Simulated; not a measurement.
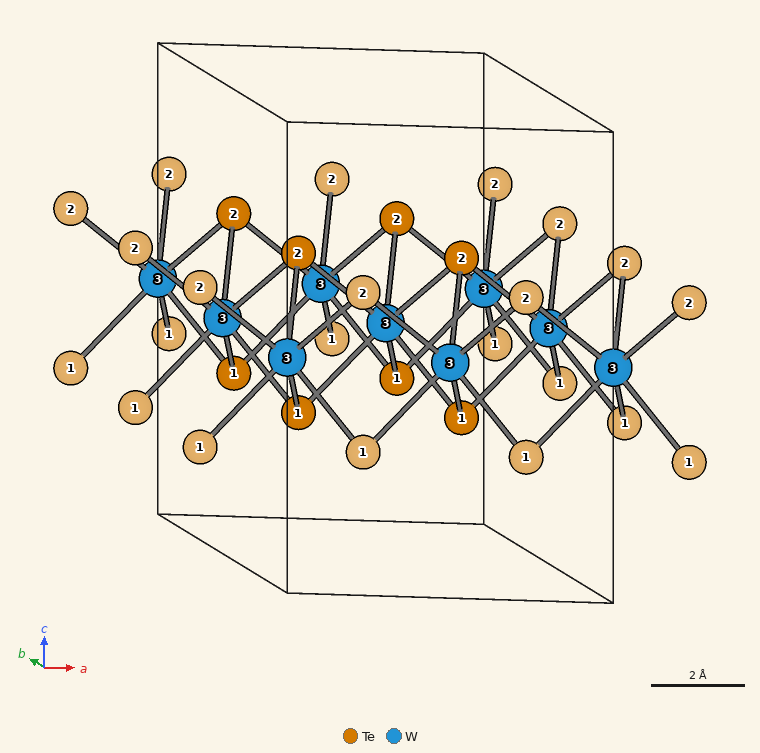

**Figure 1.** The starting structure (ball-and-stick view of the 2 × 2 repeat of the cell, with the vacuum cut short, seen slightly off an axis; neighbours outside the cell are drawn fainter; atoms are numbered from 1 in the order of the input). Near neighbours in the crystal (not all of them lie inside the picture): Te has 3 W at 2.73 Å; W has 6 Te at 2.73 Å.

Molecular dynamics of WTe2

WTe2 (P-6m2, 3 atoms in the cell), set up with DFT PBEsol, scalar-relativistic, plane waves, PAW.

The structure derives from a Materials Project entry. It belongs to a series of runs on one base structure; here: input drawn at random.

**The input**
```yaml
crystal:
  lattice:
    - [3.560595159, 0.0, 0.0]
    - [-1.7802975795, 3.0835658603, 0.0]
    - [0.0, 0.0, 17.38239018]
  atoms:
    - { symbol: Te, position: [0.3333333333, 0.6666666667, 0.89683313] }
    - { symbol: Te, position: [0.3333333333, 0.6666666667, 0.10316687] }
    - { symbol: W, position: [0.0, 0.0, 0.0], spin: 0.1 }
basis:
  ecutwfc: 270
kpoints:
  mp_grid: { grid: [6, 6, 1] }
hamiltonian:
  xc: pbesol
scf:
  occupations: { method: gaussian, width: 0.1 }
  lower_state_search: "off"
  max_iter: 77
output:
  forces: true
  stress: true
  eigenvalues: true
  populations: true
magnetization:
  spin_polarized: true
md:
  timestep: 3.0
  n_steps: 4
  ensemble: berendsen
  temperature: 2500
  initial_velocities: maxwell_boltzmann
  seed: 8
```

Hardware: 1 CPU thread, shared host.

Launched with:
```bash
dft run input.yaml --threads 1 --pin off --max-ram 1331MiB --backend cpu --events-out ev --progress --plain --runs-dir out
```

**The program's output**
```
Error: YAML parse error: error: line 30 column 13: unknown variant `berendsen`, expected one of nve, nve_milne, nvt_langevin, nvt_nose_hoover, npt_langevin
  --> <input>:30:13
   |
28 |   timestep: 3.0
29 |   n_steps: 4
30 |   ensemble: berendsen
   |             ^ unknown variant `berendsen`, expected one of nve, nve_milne, nvt_langevin, nvt_nose_hoover, npt_langevin
31 |   temperature: 2500
32 |   initial_velocities: maxwell_boltzmann
   |
```

**What the run reported**

| quantity | value |
| --- | --- |
| outcome | refused by the program |
| space group of the start (tolerance 0.01 Å) | P-6m2 (187) |

**What went wrong**

The program refused the input: “YAML parse error: error: line 30 column 13: unknown variant `berendsen`, expected one of nve, nve_milne, nvt_langevin, nvt_nose_hoover, npt_langevin --> <input>:30:13 | 28 | timestep: 3.0 29 | n_steps: 4 30 | ensemble: berendsen | ^ unknown variant `berendsen`, expected one of nve, nve_milne, nvt_langevin, …”

The PBEsol dynamics run behind this (3 atoms in its input) lasted 0.03 s of wall time on one thread (processor not recorded). The program was a development build.
